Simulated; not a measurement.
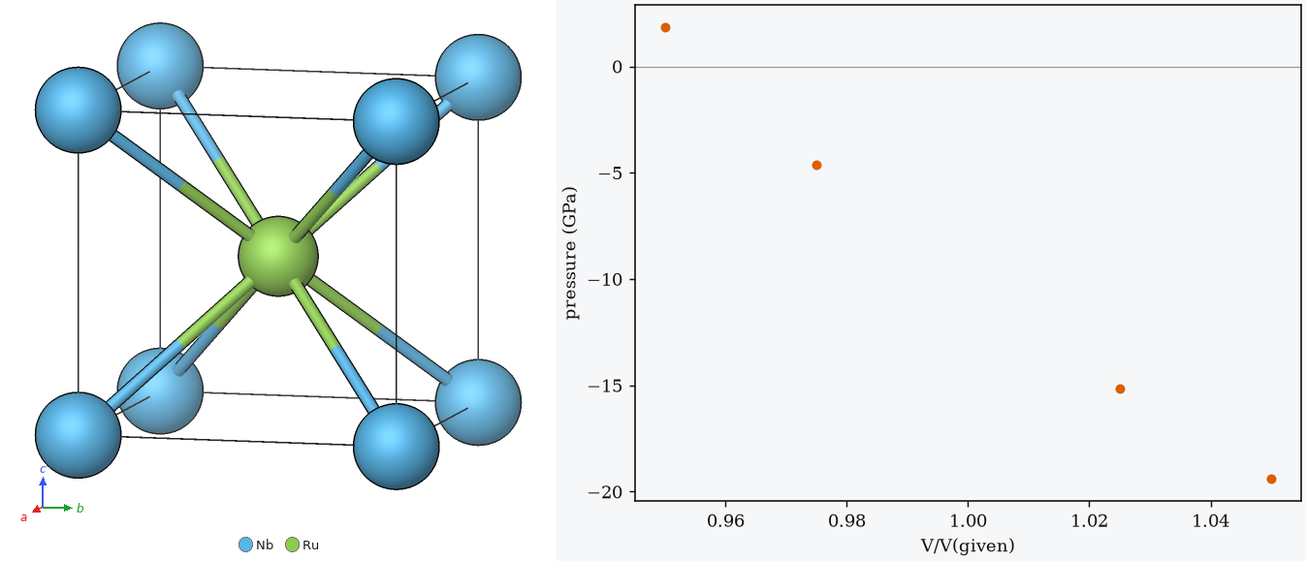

The plot gives the computed pressure against V/V(given) for NbRu, space group Pm-3m (No. 221). The conventional cell is drawn beside the plot.

Starting cell:
```xyz
2
Lattice="3.1865 0.0000 0.0000 0.0000 3.1865 0.0000 0.0000 0.0000 3.1865" Properties=species:S:1:pos:R:3 pbc="T T T"
Nb    0.0000    0.0000    0.0000
Ru    1.5932    1.5932    1.5932
```

Calculation: periodic Kohn-Sham DFT of a crystal at fixed atoms, scaled to the stated factor times the given cell; pressure positive in compression. Level: PBEsol.

method frozen-core PAW; relativity scalar; k mesh 10×10×10; occupations Fermi–Dirac; smearing width 0.03 eV; wave cutoff 420 eV; PAW set soft_2.

V(given) is 16.18 Å³/atom.

The point at V/V(given) 1.000 is left out of the plot. What does the calculation give there?

```tsv
V/V(given)	pressure (GPa)
1.000	-10.3
```

Note: PAW files made with PBE.

Timing: 5 timed runs behind this (inputs of 2 atoms) needed 3.9 to 18 s of wall time each (median 4 s), on one thread of Arm Neoverse V1. The hosts were shared, so the times are rough. The program was a development build.
